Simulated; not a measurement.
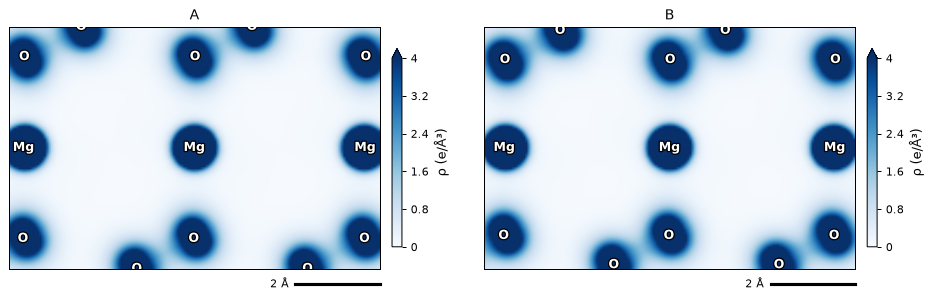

MgO₂. The valence charge density (pseudo) of two cells that differ in size, on the (011̄) plane of each (indices in the axes of the calculation cell), at one length scale and on one colour scale; one has 10.0 and the other 11.0 Å³ an atom.

These are results of Kohn-Sham DFT of a periodic cell, LDA, built-in PAW, not measurements.

The density is the valence pseudo-density of a PAW calculation; it isn't the true density close to the nuclei.

The larger cell:

```cif
data_structure
_symmetry_space_group_name_H-M 'P 1'
_symmetry_Int_Tables_number 1
_cell_length_a 4.0325
_cell_length_b 4.0325
_cell_length_c 4.0325
_cell_angle_alpha 47.878
_cell_angle_beta 47.878
_cell_angle_gamma 47.878
_cell_volume 33.04
loop_
_atom_site_label
_atom_site_type_symbol
_atom_site_fract_x
_atom_site_fract_y
_atom_site_fract_z
_atom_site_occupancy
Mg1 Mg 0.00000 0.00000 0.00000 1
O1 O 0.57121 0.57121 0.57121 1
O2 O 0.42879 0.42879 0.42879 1
```

The smaller cell: a = 3.901 Å, b = 3.901 Å, c = 3.901 Å, α = 47.88°, β = 47.88°, γ = 47.88°.

Q: Which panel shows the smaller cell, and what does the compression change?

A: Panel B is the smaller cell, by 9 % in volume. From the larger cell to the smaller, the shortest Mg–O contact goes from 2.15 to 2.08 Å, and the density at its midpoint from 0.31 to 0.36 e/Å³; O–O goes from 1.52 to 1.47 Å, and the density at its midpoint from 1.6 to 1.8 e/Å³; the pressure goes from −16 to −5 GPa; the Kohn–Sham gap goes from 1.8 eV to 2.4 eV.

Of two timed runs behind this (LDA single point; inputs of 3 atoms), the shorter needed 2.5 s of wall time and the longer 2.7 s, on one thread of Intel Xeon at 2.3 GHz. Launch command: `dft run input.yaml --threads 1 --pin off --max-ram 3584MiB --backend cpu --events-out ev --progress --plain --runs-dir out`. The hosts were shared, and the program was a development build.
